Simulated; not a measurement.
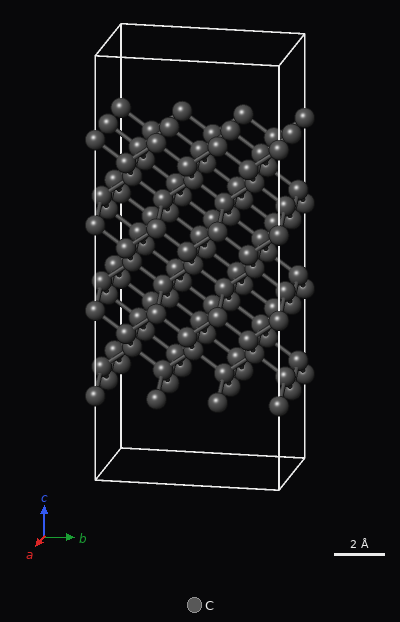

Fig. 1: The starting structure (ball-and-stick view of the 2 × 3 repeat of the cell, with the vacuum cut short, seen slightly off an axis). Near neighbours in the crystal (not all of them lie inside the picture): C has 2 C at 1.54 Å; C has 4 C at 1.54 Å.

C: geometry relaxation (part 1 of 2)

C (slab, 13 atoms in the cell), computed with DFT PBEsol, scalar-relativistic, plane waves, PAW, no spin polarisation.

The structure derives from an entry of the Crystallography Open Database. It belongs to a series of runs on one base structure; here: (1 0 0) slab, atoms relaxed.

### Output
```
Engine: dft, x86_64-unknown-linux-gnu
Pseudopotentials: kind: paw
Pseudopotential: C, paw, valence charge 4, recommended cutoff 420 eV (normal), C.paw
Functional definition: PBEsol
  exchange = pbesol_x
  correlation = pbesol_c
Crystal: 13 atoms, lattice volume = 162.046 Å³
Basis set: ecut = 420 eV, 3165 PW (Γ), exchange–correlation on 36×36×360 points (8 copies of the dense FFT grid, shifted against one another)
Bands: 39, of which v1, the nominal top of the filled ones, is band 26 counted from 1 (25 counted from 0)
Symmetry: 4 space group operations
k-points: 36 of 121
Non-local potential: C, projectors of the file, l = 0: 2, l = 1: 2, l = 2: 1
PAW form: soft (Blöchl's): semilocal exchange-correlation on the pseudo side does not see the compensation charge
PAW frozen core: C, regenerated for the run's functional, and the local potential with it (the file was generated under x = pbe(κ = 0.804, μ = 0.2195149727645171), c = pbe(β = 0.06672455060314922))
PAW one-centre angular grid: C, 110 points (default); XC on 64 Gauss nodes
Initial density: superposition of atomic densities (neutral atoms: chi_scale 0, normalization atom), corrected by the library's trained network
Initial wavefunctions: pseudopotential atomic-orbital guess
Functional: x = pbesol(κ = 0.804, μ = 0.12345679012345678), c = pbesol(β = 0.046)
SCF iter   1: F=—  HF=-3199.453167 eV  |F-HF|=—  |Δ(HF+E_count)|=         —  Δρ=7.51e-3  dr2=5.48e-1  ethr=1.77e-3  p=0.000 e·Å  D=2.09e-13 V/Å  ΔV_dip=-0.00 eV  dr2_dipole=4.53e-6  V_vac-E_F(+/−)=7.17/7.17 eV  ⟨swp⟩=7.8  Hψ=8217  notcnv=0  defer=111
efield: sawtooth ramp at fractional position 0.9800 (placed from the atoms, in the widest stretch of the axis that holds none; the zero of the levels goes with the place), width 0.0400; the density the first Hamiltonian is built on has a dipole p = 0.000 e·Å; the dipole correction subtracts the counter field D = 2.09e-13 V/Å, which shifts the + side's vacuum level by -0.00 eV against the − side's; the planar-averaged density in the ramp window peaks in size at 1.9e-5 e/Å³
preconditioner: auto → LDOS  [metal: Δε(μ)=0.036 eV  Ē_g=15.635 eV  σ=0.050 eV  W_gap=0.35  n_scr=18 (ndim 8)  ℏωp=21.0 eV  f_vac=0.471  D(μ)=2.27/eV (n_scr^D=12)  β→1.0]
SCF iter   2: F=—  HF=-3199.397843 eV  |F-HF|=—  |Δ(HF+E_count)|=   5.53e-2  Δρ=3.04e-3  dr2=3.58e-2  ethr=1.05e-3  p=-0.000 e·Å  D=-1.52e-5 V/Å  ΔV_dip=0.00 eV  dr2_dipole=3.70e-6  V_vac-E_F(+/−)=7.31/7.31 eV  ⟨swp⟩=2.2  Hψ=2012  notcnv=0  defer=249
SCF iter   3: F=—  HF=-3199.393187 eV  |F-HF|=—  |Δ(HF+E_count)|=   4.66e-3  Δρ=1.51e-3  dr2=8.05e-3  ethr=6.89e-5  p=0.000 e·Å  D=6.22e-6 V/Å  ΔV_dip=-0.00 eV  dr2_dipole=8.39e-7  V_vac-E_F(+/−)=7.48/7.48 eV  ⟨swp⟩=2.8  Hψ=2604  notcnv=0  defer=249
SCF iter   4: F=—  HF=-3199.391597 eV  |F-HF|=—  |Δ(HF+E_count)|=   1.59e-3  Δρ=3.79e-4  dr2=6.45e-4  ethr=1.55e-5  p=0.000 e·Å  D=3.37e-6 V/Å  ΔV_dip=-0.00 eV  dr2_dipole=3.87e-8  V_vac-E_F(+/−)=7.50/7.50 eV  ⟨swp⟩=2.0  Hψ=1985  notcnv=0  defer=249
SCF iter   5: F=—  HF=-3199.391472 eV  |F-HF|=—  |Δ(HF+E_count)|=   1.25e-4  Δρ=9.57e-5  dr2=3.08e-5  ethr=1.24e-6  p=0.000 e·Å  D=2.85e-6 V/Å  ΔV_dip=-0.00 eV  dr2_dipole=1.57e-10  V_vac-E_F(+/−)=7.52/7.52 eV  ⟨swp⟩=2.6  Hψ=2265  notcnv=0  defer=249
iter 6 did not close the SCF: its close was put off until two iterations running show no level that it waits for move by more than its bar (scf_convergence_deferred on its scf_iter line)
SCF iter   6: F=-3199.391468 eV  HF=-3199.391468 eV  |F-HF|=2.41e-7  |Δ(HF+E_count)|=   3.49e-6  Δρ=4.89e-5  dr2=4.58e-6  ethr=1.92e-8  p=0.000 e·Å  D=2.05e-6 V/Å  ΔV_dip=-0.00 eV  dr2_dipole=6.97e-11  V_vac-E_F(+/−)=7.53/7.53 eV  ⟨swp⟩=27.7  Hψ=18185  notcnv=0
iter 7 did not close the SCF: its close was put off until two iterations running show no level that it waits for move by more than its bar (scf_convergence_deferred on its scf_iter line)
SCF iter   7: F=-3199.391469 eV  HF=-3199.391469 eV  |F-HF|=1.45e-7  |Δ(HF+E_count)|=   6.31e-7  Δρ=1.95e-5  dr2=9.28e-7  ethr=8.81e-9  p=0.000 e·Å  D=8.69e-7 V/Å  ΔV_dip=-0.00 eV  dr2_dipole=6.37e-10  V_vac-E_F(+/−)=7.53/7.53 eV  ⟨swp⟩=15.2  Hψ=13227  notcnv=0
SCF iter   8: F=-3199.391469 eV  HF=-3199.391469 eV  |F-HF|=6.82e-8  |Δ(HF+E_count)|=   9.36e-8  Δρ=4.80e-6  dr2=4.85e-8  ethr=1.78e-9  p=0.000 e·Å  D=1.92e-7 V/Å  ΔV_dip=-0.00 eV  dr2_dipole=5.66e-12  V_vac-E_F(+/−)=7.54/7.54 eV  ⟨swp⟩=13.0  Hψ=12658  notcnv=0
SCF 1 converged in 8 iterations: F = -3199.391469 eV  dr2 = 4.85e-8
  greatest PAW one-centre occupation: 0.657 electrons in one spin orbital (limit 2), on the C atom at site 0 (counted from 0), in its partial waves of l = 0
relax step   1: F+E_penalty+E_count = -3199.39146898 eV  Δ(F+E_penalty+E_count) = +0.000e0 eV  max|allowed force component| = 2.414e0 eV/Å  Δτ_max = 0.0000 Å  (8 SCF iters, dr2 threshold 1.00e-5 eV, accepted)
Initial density: handed on by an earlier stage of this run
Initial wavefunctions: those handed on with the density
iter 1 solved again at ethr=4.42e-5 eV; its pass at ethr=3.10e-3 eV (dr2=2.30e-2 eV) is discarded
SCF iter   1: F=—  HF=-3199.592074 eV  |F-HF|=—  |Δ(HF+E_count)|=         —  Δρ=4.21e-3  dr2=2.25e-2  ethr=4.42e-5  p=0.000 e·Å  D=1.92e-7 V/Å  ΔV_dip=-0.00 eV  dr2_dipole=4.24e-12  V_vac-E_F(+/−)=7.45/7.45 eV  ⟨swp⟩=2.0  Hψ=5660  notcnv=0  defer=235
efield: sawtooth ramp at fractional position 0.9800 (handed on by an earlier solve), width 0.0400; the density the first Hamiltonian is built on has a dipole p = 0.000 e·Å; the dipole correction subtracts the counter field D = 1.92e-7 V/Å, which shifts the + side's vacuum level by -0.00 eV against the − side's; the planar-averaged density in the ramp window peaks in size at 7.9e-7 e/Å³
preconditioner: auto → LDOS  [insulator: Δε(μ)=0.065 eV  Ē_g=15.832 eV  σ=0.050 eV  W_gap=0.63  n_scr=18 (ndim 8)  ℏωp=21.0 eV  f_vac=0.473  D(μ)=1.33/eV (n_scr^D=8)  ε∞_Penn≈2.8  β→1.0]
SCF iter   2: F=—  HF=-3199.587801 eV  |F-HF|=—  |Δ(HF+E_count)|=   4.27e-3  Δρ=1.53e-3  dr2=3.01e-3  ethr=4.32e-5  p=-0.000 e·Å  D=-1.46e-9 V/Å  ΔV_dip=0.00 eV  dr2_dipole=5.17e-11  V_vac-E_F(+/−)=7.39/7.39 eV  ⟨swp⟩=2.0  Hψ=2201  notcnv=0  defer=235
SCF iter   3: F=—  HF=-3199.587223 eV  |F-HF|=—  |Δ(HF+E_count)|=   5.77e-4  Δρ=4.18e-4  dr2=4.57e-4  ethr=5.79e-6  p=0.000 e·Å  D=1.44e-7 V/Å  ΔV_dip=-0.00 eV  dr2_dipole=1.10e-11  V_vac-E_F(+/−)=7.41/7.41 eV  ⟨swp⟩=2.2  Hψ=2059  notcnv=0  defer=235
SCF iter   4: F=—  HF=-3199.587107 eV  |F-HF|=—  |Δ(HF+E_count)|=   1.16e-4  Δρ=9.86e-5  dr2=2.22e-5  ethr=8.78e-7  p=0.000 e·Å  D=7.00e-8 V/Å  ΔV_dip=-0.00 eV  dr2_dipole=1.64e-14  V_vac-E_F(+/−)=7.40/7.40 eV  ⟨swp⟩=2.3  Hψ=2272  notcnv=0  defer=235
SCF iter   5: F=-3199.587103 eV  HF=-3199.587106 eV  |F-HF|=2.12e-6  |Δ(HF+E_count)|=   1.90e-6  Δρ=4.20e-5  dr2=4.16e-6  ethr=4.27e-8  p=0.000 e·Å  D=4.86e-9 V/Å  ΔV_dip=-0.00 eV  dr2_dipole=2.75e-13  V_vac-E_F(+/−)=7.40/7.40 eV  ⟨swp⟩=26.5  Hψ=17450  notcnv=0
SCF 2 converged in 5 iterations: F = -3199.587103 eV  dr2 = 4.16e-6
  Residual-converged pass: ⟨swp⟩=1.0  Hψ=1548  notcnv=0  max |occ|·‖R‖ = 7.0e-9 eV (tolerance 1.0e-8 eV)  dr2=4.16e-6  dr2_onsite=4.01e-8  max |Δocc| = 2.1e-10
  greatest PAW one-centre occupation: 0.659 electrons in one spin orbital (limit 2), on the C atom at site 12 (counted from 0), in its partial waves of l = 0
relax step   2: F+E_penalty+E_count = -3199.58710346 eV  Δ(F+E_penalty+E_count) = -1.956e-1 eV  max|allowed force component| = 1.309e0 eV/Å  Δτ_max = 0.0546 Å  (5 SCF iters, dr2 threshold 1.00e-4 eV, accepted)
SCF iter   1: F=—  HF=-3199.644883 eV  |F-HF|=—  |Δ(HF+E_count)|=         —  Δρ=3.61e-3  dr2=2.55e-2  ethr=1.45e-4  p=0.000 e·Å  D=4.86e-9 V/Å  ΔV_dip=-0.00 eV  dr2_dipole=3.33e-10  V_vac-E_F(+/−)=7.34/7.34 eV  ⟨swp⟩=4.5  Hψ=4100  notcnv=0  defer=256
efield: sawtooth ramp at fractional position 0.9800 (handed on by an earlier solve), width 0.0400; the density the first Hamiltonian is built on has a dipole p = 0.000 e·Å; the dipole correction subtracts the counter field D = 4.86e-9 V/Å, which shifts the + side's vacuum level by -0.00 eV against the − side's; the planar-averaged density in the ramp window peaks in size at 6.1e-7 e/Å³
preconditioner: auto → LDOS  [metal: Δε(μ)=0.053 eV  Ē_g=15.852 eV  σ=0.050 eV  W_gap=0.45  n_scr=18 (ndim 8)  ℏωp=21.0 eV  f_vac=0.474  D(μ)=1.76/eV (n_scr^D=10)  β→1.0]
SCF iter   2: F=—  HF=-3199.640116 eV  |F-HF|=—  |Δ(HF+E_count)|=   4.77e-3  Δρ=1.76e-3  dr2=4.07e-3  ethr=4.90e-5  p=0.000 e·Å  D=1.62e-6 V/Å  ΔV_dip=-0.00 eV  dr2_dipole=1.14e-9  V_vac-E_F(+/−)=7.27/7.27 eV  ⟨swp⟩=2.1  Hψ=2627  notcnv=0  defer=256
SCF iter   3: F=—  HF=-3199.639092 eV  |F-HF|=—  |Δ(HF+E_count)|=   1.02e-3  Δρ=4.35e-4  dr2=5.68e-4  ethr=7.83e-6  p=0.000 e·Å  D=9.74e-7 V/Å  ΔV_dip=-0.00 eV  dr2_dipole=4.93e-12  V_vac-E_F(+/−)=7.29/7.29 eV  ⟨swp⟩=2.5  Hψ=2264  notcnv=0  defer=256
SCF iter   4: F=—  HF=-3199.638998 eV  |F-HF|=—  |Δ(HF+E_count)|=   9.43e-5  Δρ=1.49e-4  dr2=6.41e-5  ethr=1.92e-7  p=0.000 e·Å  D=1.75e-8 V/Å  ΔV_dip=-0.00 eV  dr2_dipole=2.47e-13  V_vac-E_F(+/−)=7.29/7.29 eV  ⟨swp⟩=24.6  Hψ=19114  notcnv=0
SCF iter   5: F=-3199.638986 eV  HF=-3199.638991 eV  |F-HF|=4.38e-6  |Δ(HF+E_count)|=   6.82e-6  Δρ=5.92e-5  dr2=7.90e-6  ethr=1.23e-7  p=-0.000 e·Å  D=-1.50e-9 V/Å  ΔV_dip=0.00 eV  dr2_dipole=1.33e-11  V_vac-E_F(+/−)=7.28/7.28 eV  ⟨swp⟩=19.6  Hψ=16688  notcnv=0
SCF 3 converged in 5 iterations: F = -3199.638986 eV  dr2 = 7.90e-6
  greatest PAW one-centre occupation: 0.660 electrons in one spin orbital (limit 2), on the C atom at site 12 (counted from 0), in its partial waves of l = 0
relax step   3: F+E_penalty+E_count = -3199.63898643 eV  Δ(F+E_penalty+E_count) = -5.188e-2 eV  max|allowed force component| = 1.074e-1 eV/Å  Δτ_max = 0.0243 Å  (5 SCF iters, dr2 threshold 1.00e-4 eV, accepted)
SCF iter   1: F=—  HF=-3199.639352 eV  |F-HF|=—  |Δ(HF+E_count)|=         —  Δρ=5.83e-4  dr2=3.04e-4  ethr=1.80e-5  p=-0.000 e·Å  D=-1.50e-9 V/Å  ΔV_dip=0.00 eV  dr2_dipole=1.89e-11  V_vac-E_F(+/−)=7.28/7.28 eV  ⟨swp⟩=2.5  Hψ=2950  notcnv=0  defer=240
efield: sawtooth ramp at fractional position 0.9800 (handed on by an earlier solve), width 0.0400; the density the first Hamiltonian is built on has a dipole p = -0.000 e·Å; the dipole correction subtracts the counter field D = -1.50e-9 V/Å, which shifts the + side's vacuum level by +0.00 eV against the − side's; the planar-averaged density in the ramp window peaks in size at 7.9e-7 e/Å³
preconditioner: auto → LDOS  [metal: Δε(μ)=0.050 eV  Ē_g=15.857 eV  σ=0.050 eV  W_gap=0.49  n_scr=18 (ndim 8)  ℏωp=21.0 eV  f_vac=0.475  D(μ)=1.53/eV (n_scr^D=10)  β→1.0]
SCF iter   2: F=—  HF=-3199.639290 eV  |F-HF|=—  |Δ(HF+E_count)|=   6.15e-5  Δρ=2.35e-4  dr2=1.27e-4  ethr=5.85e-7  p=0.000 e·Å  D=1.20e-8 V/Å  ΔV_dip=-0.00 eV  dr2_dipole=6.26e-11  V_vac-E_F(+/−)=7.28/7.28 eV  ⟨swp⟩=3.3  Hψ=3480  notcnv=0  defer=242
SCF iter   3: F=—  HF=-3199.639255 eV  |F-HF|=—  |Δ(HF+E_count)|=   3.48e-5  Δρ=6.39e-5  dr2=6.78e-6  ethr=2.43e-7  p=-0.000 e·Å  D=-1.36e-8 V/Å  ΔV_dip=0.00 eV  dr2_dipole=1.41e-12  V_vac-E_F(+/−)=7.28/7.28 eV  ⟨swp⟩=2.0  Hψ=1989  notcnv=0  defer=242
SCF iter   4: F=-3199.639254 eV  HF=-3199.639254 eV  |F-HF|=3.09e-9  |Δ(HF+E_count)|=   1.34e-6  Δρ=1.30e-5  dr2=1.86e-7  ethr=1.39e-9  p=0.000 e·Å  D=1.01e-8 V/Å  ΔV_dip=-0.00 eV  dr2_dipole=3.96e-13  V_vac-E_F(+/−)=7.28/7.28 eV  ⟨swp⟩=19.4  Hψ=15596  notcnv=0
SCF 4 converged in 4 iterations: F = -3199.639254 eV  dr2 = 1.86e-7
relax step   4: F+E_penalty+E_count = -3199.63925389 eV  Δ(F+E_penalty+E_count) = -2.675e-4 eV  max|allowed force component| = 5.781e-2 eV/Å  Δτ_max = 0.0036 Å  (4 SCF iters, dr2 threshold 7.21e-7 eV, accepted)
SCF iter   1: F=—  HF=-3199.639366 eV  |F-HF|=—  |Δ(HF+E_count)|=         —  Δρ=1.67e-4  dr2=2.84e-5  ethr=4.97e-7  p=0.000 e·Å  D=1.01e-8 V/Å  ΔV_dip=-0.00 eV  dr2_dipole=1.20e-12  V_vac-E_F(+/−)=7.28/7.28 eV  ⟨swp⟩=2.0  Hψ=2877  notcnv=0
efield: sawtooth ramp at fractional position 0.9800 (handed on by an earlier solve), width 0.0400; the density the first Hamiltonian is built on has a dipole p = 0.000 e·Å; the dipole correction subtracts the counter field D = 1.01e-8 V/Å, which shifts the + side's vacuum level by -0.00 eV against the − side's; the planar-averaged density in the ramp window peaks in size at 5.5e-7 e/Å³
preconditioner: auto → LDOS  [metal: Δε(μ)=0.050 eV  Ē_g=15.854 eV  σ=0.050 eV  W_gap=0.48  n_scr=18 (ndim 8)  ℏωp=21.0 eV  f_vac=0.475  D(μ)=1.54/eV (n_scr^D=10)  β→1.0]
SCF iter   2: F=—  HF=-3199.639347 eV  |F-HF|=—  |Δ(HF+E_count)|=   1.92e-5  Δρ=7.46e-5  dr2=1.38e-5  ethr=5.47e-8  p=0.000 e·Å  D=1.70e-8 V/Å  ΔV_dip=-0.00 eV  dr2_dipole=1.88e-12  V_vac-E_F(+/−)=7.28/7.28 eV  ⟨swp⟩=3.2  Hψ=3486  notcnv=0
SCF iter   3: F=—  HF=-3199.639343 eV  |F-HF|=—  |Δ(HF+E_count)|=   3.40e-6  Δρ=1.74e-5  dr2=5.91e-7  ethr=2.66e-8  p=0.000 e·Å  D=4.16e-9 V/Å  ΔV_dip=-0.00 eV  dr2_dipole=9.44e-13  V_vac-E_F(+/−)=7.28/7.28 eV  ⟨swp⟩=2.0  Hψ=1973  notcnv=0
SCF iter   4: F=-3199.639343 eV  HF=-3199.639343 eV  |F-HF|=3.01e-9  |Δ(HF+E_count)|=   4.02e-8  Δρ=3.75e-6  dr2=2.07e-8  ethr=1.92e-10  p=-0.000 e·Å  D=-3.49e-9 V/Å  ΔV_dip=0.00 eV  dr2_dipole=1.32e-13  V_vac-E_F(+/−)=7.28/7.28 eV  ⟨swp⟩=18.3  Hψ=13766  notcnv=0
SCF 5 converged in 4 iterations: F = -3199.639343 eV  dr2 = 2.07e-8
relax step   5: F+E_penalty+E_count = -3199.63934330 eV  Δ(F+E_penalty+E_count) = -8.941e-5 eV  max|allowed force component| = 1.407e-3 eV/Å  Δτ_max = 0.0010 Å  (4 SCF iters, accepted)
```

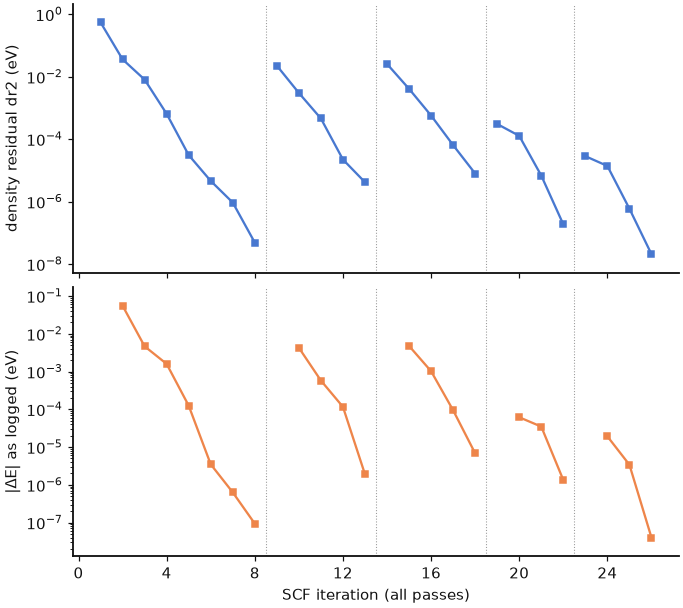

Fig. 2: Convergence of the self-consistent field: density residual dr2 and size of the energy change against the SCF iteration. The dotted lines part the SCF passes of the relaxation: geometry steps, rejected trials and re-solves on a re-selected basis. The 5 passes take 4 to 8 iterations each, 26 in all.

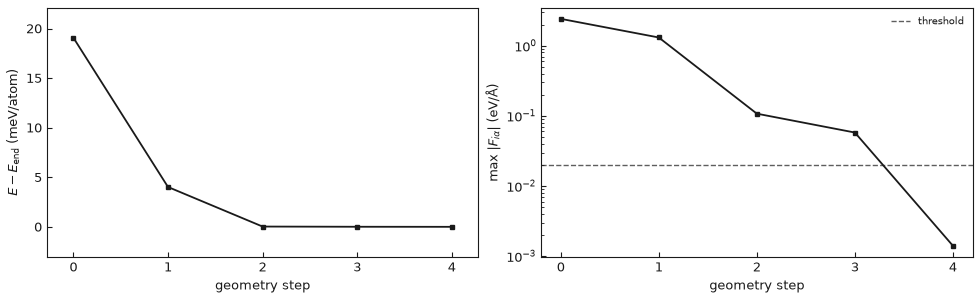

Fig. 3: Progress of the relaxation, step by step (the first geometry is step 0 here and step 1 in the log).

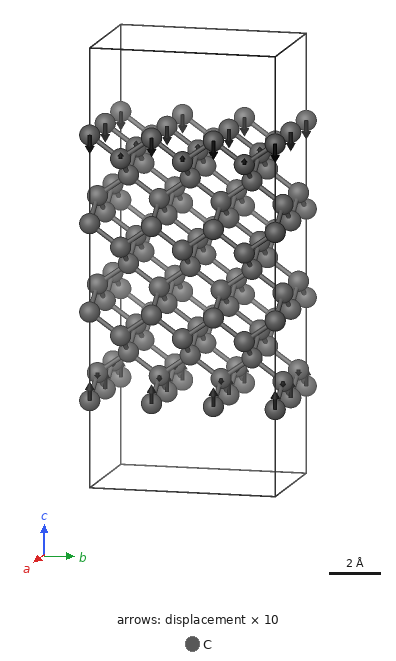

Fig. 4: The starting structure with the displacements as black arrows, magnified 10 times (ball-and-stick view of the 2 × 3 repeat of the cell, with the vacuum cut short, seen slightly off an axis). Over 4 geometry steps the energy falls by 19.1 meV per atom. The largest force component goes from 2.4 to 0.0014 eV/Å. The largest moves, 0.077 Å, are those of C1 and C13. The cell stays as it was. Among the contacts that change: C12–C13 1.539 → 1.482 Å, C11–C12 1.539 → 1.559 Å, C10–C11 1.539 → 1.533 Å. Among the angles that change: C2–C1–C2 109.5° → 116.0°, C3–C2–C3 109.5° → 107.4°. (Atoms are counted from 1 in the order of the input.)

Timing: a run of the PBEsol relaxation behind this (13 atoms in its input) took 72 s of wall time on one thread of Intel Xeon 6975P-C (Granite Rapids), with a peak memory of 0.53 GiB. Launch command: `dft run input.yaml --threads 1 --pin off --max-ram 2560MiB --backend cpu --events-out ev --progress --plain --runs-dir out`. The host was shared, and the program was a development build.
